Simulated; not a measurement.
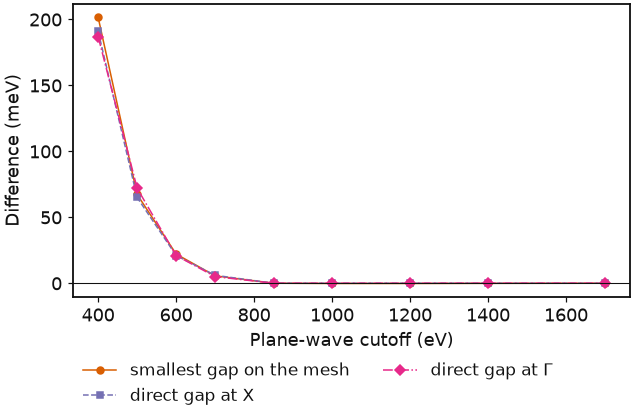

Gaps of rocksalt BaTe, space group Fm-3m, 2 atoms in the primitive cell (cubic a = 6.820 Å) as the plane-wave cutoff is raised, all else fixed. The plot shows differences from the last run. The cell is at 4 GPa in PBE+SOC. Method: PBE, PseudoDojo standard (PBE files), spin-orbit coupling, no magnetisation, 6×6×6 k mesh, Fermi-Dirac smearing of 0.05 eV.

> How well are these gaps converged with the plane-wave cutoff?

The smallest gap on the mesh starts +202 meV from the last run and stays within 10 meV of it from 700 eV on. The direct gap at X starts +191 meV from the last run and stays within 10 meV of it from 700 eV on. The direct gap at Γ starts +187 meV from the last run and stays within 10 meV of it from 700 eV on.

```csv
plane-wave cutoff,smallest gap on the mesh (eV),direct gap at X (eV),direct gap at Γ (eV)
400 eV,1.349,1.668,2.850
500 eV,1.215,1.542,2.735
600 eV,1.170,1.498,2.684
700 eV,1.153,1.483,2.668
850 eV,1.148,1.477,2.663
1000 eV,1.147,1.477,2.663
1200 eV,1.147,1.477,2.663
1400 eV,1.147,1.477,2.663
1700 eV,1.148,1.477,2.663
```

LDA, GGA and most meta-GGA functionals understate gaps.

Cost: 9 timed runs behind this needed 1.8 to 21 s of wall time each (median 4.7 s), on 2 threads of Intel Xeon 6975P-C (Granite Rapids). Launch command: `dft run input.yaml --threads 2 --pin off --max-ram 5632MiB --backend cpu --events-out ev --progress --plain --runs-dir out`. The hosts were shared with other jobs. The program was a development build.
